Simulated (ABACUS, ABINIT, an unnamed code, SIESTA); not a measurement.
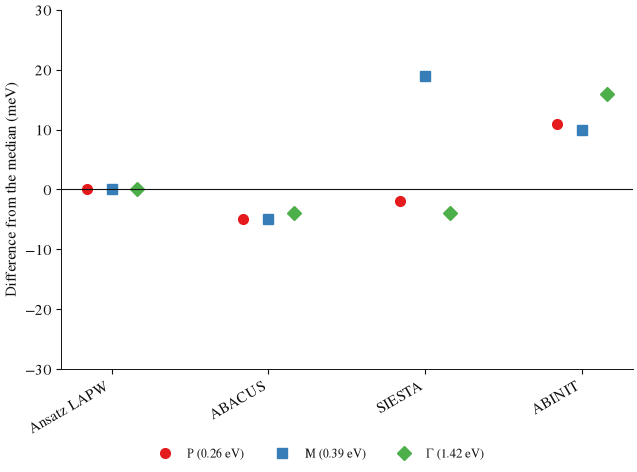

Lowest conduction level at each named k point, counted from the valence-band top at M, for Si, space group I4/mmm (No. 139), 4 atoms in the primitive cell; a = 6.651 Å, c = 3.845 Å (tetragonal axes). Four programs ran PBE (no spin polarisation, no spin-orbit coupling) on the same cell and 8×8×8 k mesh. The plot shows each result less the median of the plane-wave and all-electron runs, which the legend gives. In reduced coordinates of the cell that was run, P is (0.25, 0.25, 0.25) and M is (−0.5, 0.5, 0.5).

Question: What spread should one expect between these programs?

Answer: The plane-wave and all-electron programs (unnamed-code LAPW, ABACUS and ABINIT) agree within 20 meV at these points.

```
    program          kind  valence electrons  P (eV)  M (eV)  Γ (eV)
unnamed-code LAPW  all-electron                  –   0.261   0.389   1.423
     ABACUS   plane waves                 16   0.256   0.384   1.419
     SIESTA   local basis                 16   0.259   0.408   1.419
     ABINIT   plane waves                 16   0.272   0.399   1.439
```

Settings. all-electron LAPW, Fermi-Dirac smearing of 0.05 eV (unnamed code). PseudoDojo NC SR 0.4.1 PBE standard, 490 eV cutoff, Fermi-Dirac smearing of 0.05 eV (ABACUS). PseudoDojo 0.4 standard (PBE files), DZP (energy shift 0.003 Ry) basis, Fermi-Dirac smearing of 0.05 eV (SIESTA 5.4.2). JTH PAW PBE v2.0, 408 eV cutoff, Fermi-Dirac smearing of 0.05 eV (ABINIT 10.8.3 (patched build)).

LDA, GGA and most meta-GGA functionals understate gaps. This isn't the form of Si at room conditions, which is diamond. SIESTA: the basis of atomic orbitals isn't converged, which shifts gaps and empty levels.

Wall time of the runs with 4 atoms in the input: PBE single point in the unnamed code, 15 s on 2 threads. They ran on various AMD EPYC and Arm Neoverse processors. The hosts were shared with other jobs. The unnamed code was a development build.
